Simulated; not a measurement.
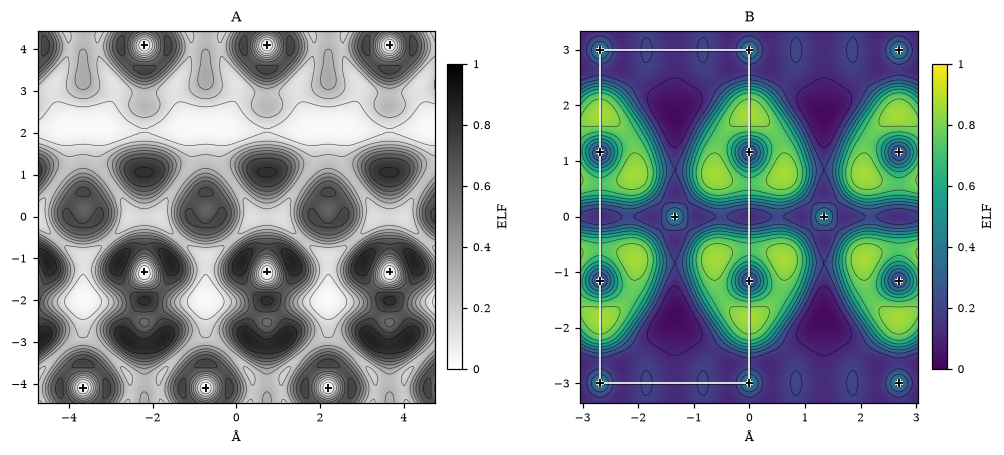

The electron localisation function of 2 systems, each on a plane through atoms (crosses mark nuclei in the plane).

Method: DFT PBE, scalar-relativistic, plane waves, PAW.

System 1: SiO2, the (110) plane of the conventional cell. Space group P4₂/mnm; a cell that goes back to a database of computed crystals (as listed there, or changed since), not necessarily the ambient phase; PAW files of the earlier set (soft_1).

System 2: WN2, the (011) plane of the conventional cell. Space group P6₃/mmc; a cell that goes back to a database of computed crystals (as listed there, or changed since), not necessarily the ambient phase; PAW files of the earlier set (soft_1).

```
W N
1.0
     2.93112    0.00000    0.00000
    -1.46556    2.53843    0.00000
     0.00000    0.00000    7.78579
W N
2 4
Direct
  0.33333 0.66667 0.75000
  0.66667 0.33333 0.25000
  0.00000 0.00000 0.90964
  0.00000 0.00000 0.09036
  0.00000 0.00000 0.40964
  0.00000 0.00000 0.59036
```

Question: Match each panel to its system.

Answer: Panel A is system 2, WN2: the plane holds W and N. W–W (2.93 Å): the ELF is about 0.30 at the midpoint: no localised pair shows between them. Panel B is system 1, SiO2: the plane holds Si and O. Si–O (1.77 Å): the ELF peaks at about 0.85 between the atoms.

Wall times with 6 atoms in the input: PBE single point, 6.3 s; PBE cell relaxation, 45 s. They ran on 2 threads of Arm Neoverse N1. Launch command: `dft run input.yaml --threads 2 --pin off --max-ram 4096MiB --backend cpu --events-out ev --progress --plain --runs-dir out`. The times give a sense of scale, and aren't a controlled comparison. The hosts were shared, and the program was a development build.
